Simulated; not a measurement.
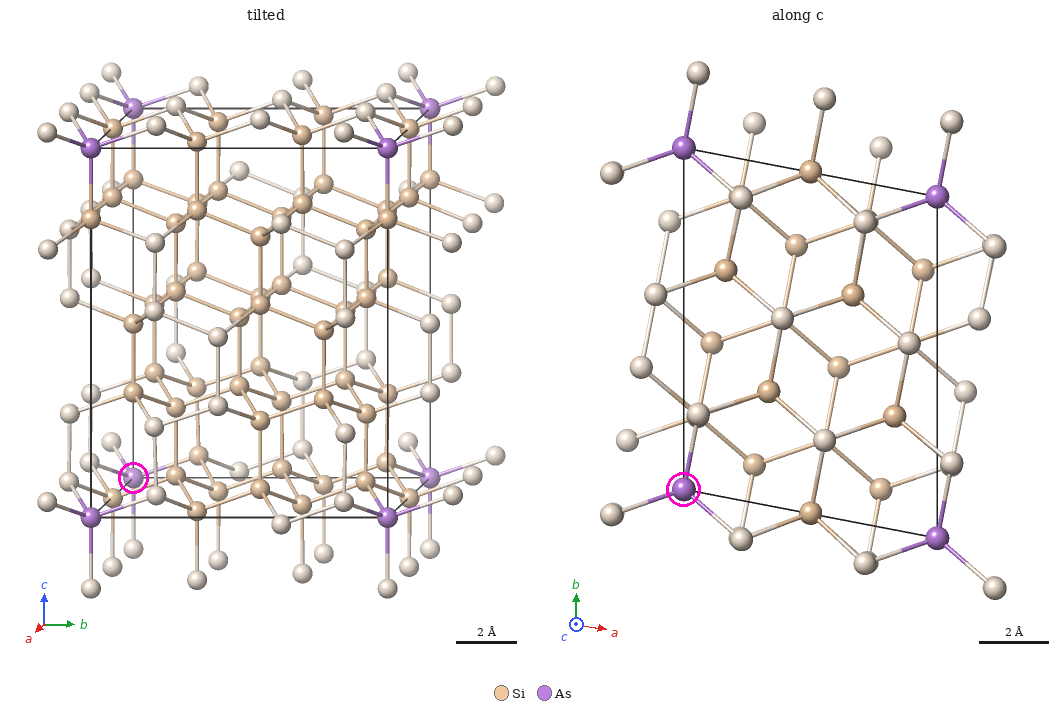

Ball-and-stick representation of a periodic structure, projected slightly off an axis and along the c axis. Lines trace the edges of the cell (the run's own, in a reduced setting). Outside the box, the atoms bonded to those within are drawn, in fainter colours.

The composition is Si47As.

Describe the bonded network.

Answer. The bonds build a three-dimensional framework.

Name the atom inside the ring and give its neighbours.

Answer. It is the only arsenic atom in the cell, bonded to four Si in a tetrahedral arrangement at about 2.4 Å.

The model was built from a structure as deposited in the Crystallography Open Database, repeated into a supercell with a point defect put in. The atoms were relaxed in a fixed cell with the program, DFT, PBE, plane-wave PAW, scalar-relativistic.

Time and hardware: the run behind this (48 atoms in its input) took 7.5 min on one thread (processor not recorded). The program was a development build.
